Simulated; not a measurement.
Input file:

```
crystal:
  lattice:
    - [0.0, 5.8032954561, 5.8032954561]
    - [5.8032954561, 0.0, 5.8032954561]
    - [5.8032954561, 5.8032954561, 0.0]
  atoms:
    - { symbol: Ba, position: [0.25, 0.25, 0.25] }
    - { symbol: Ba, position: [0.75, 0.75, 0.75] }
    - { symbol: Cu, position: [0.5, 0.5, 0.5] }
    - { symbol: Cu, position: [0.0, 0.0, 0.0] }
    - { symbol: Cu, position: [0.79400094, 0.43491617, 0.56508383] }
    - { symbol: Cu, position: [0.29400094, 0.70599906, 0.06508383] }
    - { symbol: Cu, position: [0.06508383, 0.93491617, 0.29400094] }
    - { symbol: Cu, position: [0.29400094, 0.93491617, 0.70599906] }
    - { symbol: Cu, position: [0.93491617, 0.29400094, 0.06508383] }
    - { symbol: Cu, position: [0.93491617, 0.70599906, 0.29400094] }
    - { symbol: Cu, position: [0.06508383, 0.29400094, 0.70599906] }
    - { symbol: Cu, position: [0.56508383, 0.43491617, 0.20599906] }
    - { symbol: Cu, position: [0.20599906, 0.43491617, 0.79400094] }
    - { symbol: Cu, position: [0.43491617, 0.20599906, 0.56508383] }
    - { symbol: Cu, position: [0.20599906, 0.79400094, 0.56508383] }
    - { symbol: Cu, position: [0.43491617, 0.56508383, 0.79400094] }
    - { symbol: Cu, position: [0.56508383, 0.79400094, 0.43491617] }
    - { symbol: Cu, position: [0.79400094, 0.20599906, 0.43491617] }
    - { symbol: Cu, position: [0.79400094, 0.56508383, 0.20599906] }
    - { symbol: Cu, position: [0.06508383, 0.70599906, 0.93491617] }
    - { symbol: Cu, position: [0.70599906, 0.29400094, 0.93491617] }
    - { symbol: Cu, position: [0.70599906, 0.93491617, 0.06508383] }
    - { symbol: Cu, position: [0.29400094, 0.06508383, 0.93491617] }
    - { symbol: Cu, position: [0.93491617, 0.06508383, 0.70599906] }
    - { symbol: Cu, position: [0.70599906, 0.06508383, 0.29400094] }
    - { symbol: Cu, position: [0.56508383, 0.20599906, 0.79400094] }
    - { symbol: Cu, position: [0.43491617, 0.79400094, 0.20599906] }
    - { symbol: Cu, position: [0.20599906, 0.56508383, 0.43491617] }
basis:
  ecutwfc: 500
kpoints:
  mp_grid: { grid: [6, 6, 6] }
hamiltonian:
  xc: r2scan
scf:
  occupations: { method: gaussian, width: 0.1 }
output:
  forces: true
  stress: true
  eigenvalues: true
  write_density: true
  write_potential: true
  elf: true
  volumetric_format: npy
relax:
  adjacent_minimum: "off"
  f_tol: 0.005
  max_steps: 80
  cell: { stress_tol: 0.05 }
```

Launched as:

```sh
dft run input.yaml --threads 8 --pin off --max-ram 22528MiB --backend cpu --events-out ev --progress --plain --runs-dir out
```

Space group Fm-3c; a cell that goes back to a database of computed crystals (as listed there, or changed since), not necessarily the ambient phase; computed without spin polarisation.

The calculation used DFT r2SCAN, scalar-relativistic, plane waves, PAW.

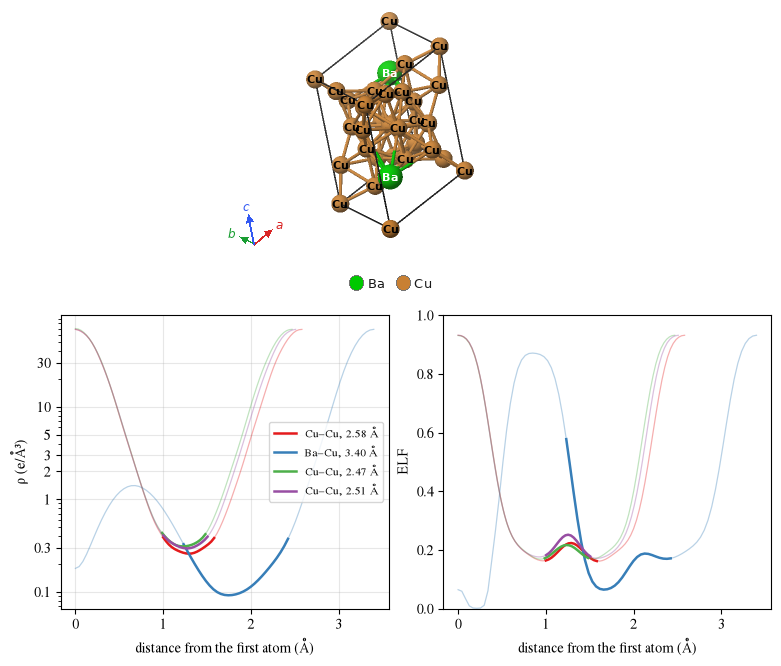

BaCu$_{13}$. Valence charge density (pseudo) and ELF along straight lines between neighbouring atoms. Thin, pale parts lie inside the atomic spheres. The structure is drawn too.

The density is the valence pseudo-density of a PAW calculation; it isn't the true density close to the nuclei.

Q: Compare the contacts.

A: Cu–Cu (2.58 Å): ρ at the midpoint is about 0.26 e/Å³; the ELF is about 0.20 at the midpoint (no localised pair shows between them).
Ba–Cu (3.40 Å): the density is about 0.09 e/Å³ at the midpoint; the ELF is about 0.05 at the midpoint; no localised pair shows between them.
Cu–Cu (2.47 Å): the density is about 0.31 e/Å³ at the midpoint; the ELF is about 0.20 at the midpoint (no localised pair shows between them).
Cu–Cu (2.51 Å): ρ at the midpoint is about 0.29 e/Å³; the ELF is about 0.25 at the midpoint (no localised pair shows between them).

The r2SCAN cell relaxation behind this (28 atoms in its input) took 4.3 min of wall time on 8 threads of Arm Neoverse V2, with a peak memory of 6.9 GiB. The host was shared with other jobs. The program was a development build.
